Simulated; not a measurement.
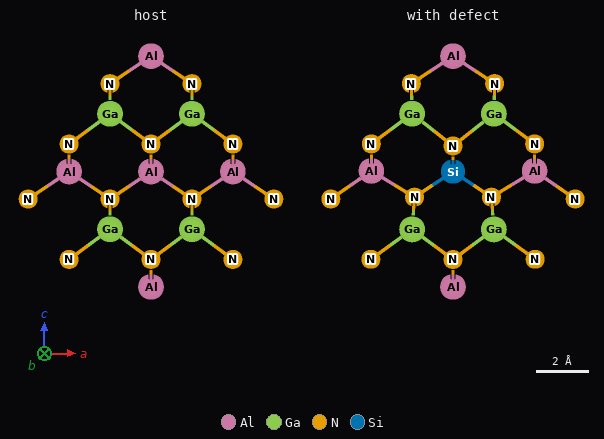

Left: perfect AlGaN$_{2}$. Right: the same region with one point defect, after relaxing the atoms in a supercell of 32 sites. Style: ball-and-stick. Shown: the atoms within 5.4 Å of one point, in a slice 5.0 Å thick across the line of sight, along the b axis.

These are results of an electronic-structure code, DFT PBE, scalar-relativistic, plane waves, PAW, not measurements. Settings: plane-wave cutoff 420 eV; k-point mesh 2 × 2 × 2; occupations gaussian; smearing width 0.01 eV; no spin polarisation. The cell is small and the k-mesh coarse, so the numbers are rough. A uniform background neutralises the charged cell. The axes drawn are those of the host's conventional cell.

**What kind of defect was made?**

An aluminium atom is replaced by silicon.

The charge state of the cell is −1.

**What does the relaxation do around it?**

In the host the Al atom has 4 N at 1.91 Å; the Si atom ends with 4 N at 1.79 Å. Of the host's atoms, a nitrogen atom moves furthest from its site, by 0.12 Å.

Wall times with 32 atoms in the input, where recorded: PBE single point, 4.9 s on 4 threads of Intel Xeon Platinum 8375C (Ice Lake); PBE relaxation, 16 s on 4 threads of Intel Xeon at 2.7 GHz. The times give a sense of scale, and aren't a controlled comparison. The machines were shared, and the program was a development build.
